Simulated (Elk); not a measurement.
Read the following structure.

```
CELL_PARAMETERS angstrom
3.26090 0.00000 0.00000
-1.63045 2.82402 0.00000
0.00000 0.00000 3.77900
ATOMIC_POSITIONS crystal
Er 0.00000 0.00000 0.00000
B 0.33333 0.66667 0.50000
B 0.66667 0.33333 0.50000
```

Q: What crystal do these data define?

A: It has the composition ErB2. Space group P6/mmm (No. 191), lattice primitive hexagonal. It adopts the structure known as AlB₂ type. Cell content 1 Er, 2 B; Z = 1. The neighbours of Er are twelve B at 2.67 Å. Each B has six Er and three B (2.67 Å to Er, 1.88 Å to B). The bonds build a three-dimensional framework.

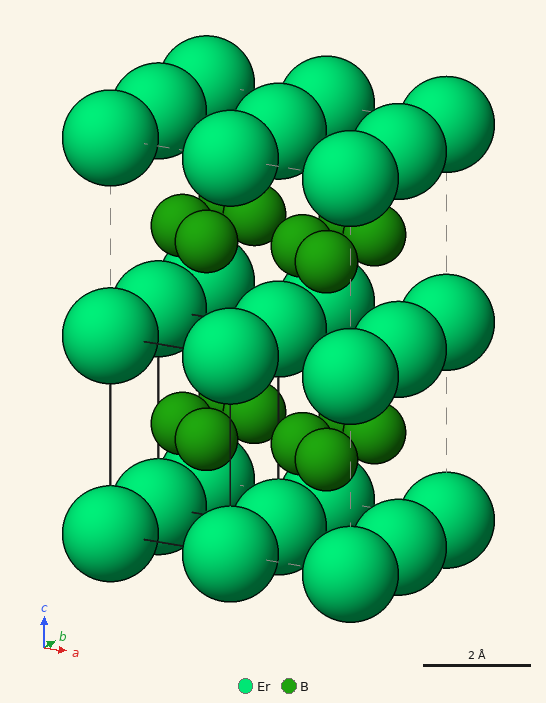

A spheres-only rendering, viewed slightly off an axis. Solid lines give the conventional unit cell, repeated here 2×2×2 times.

It goes back to a structure as deposited in the Crystallography Open Database. Earlier steps of the study may have refined or changed the cell and positions. It was the input of a calculation with Elk.

The Elk run behind this (3 atoms in its input) took 15 min (wall time) on one thread (processor not recorded).
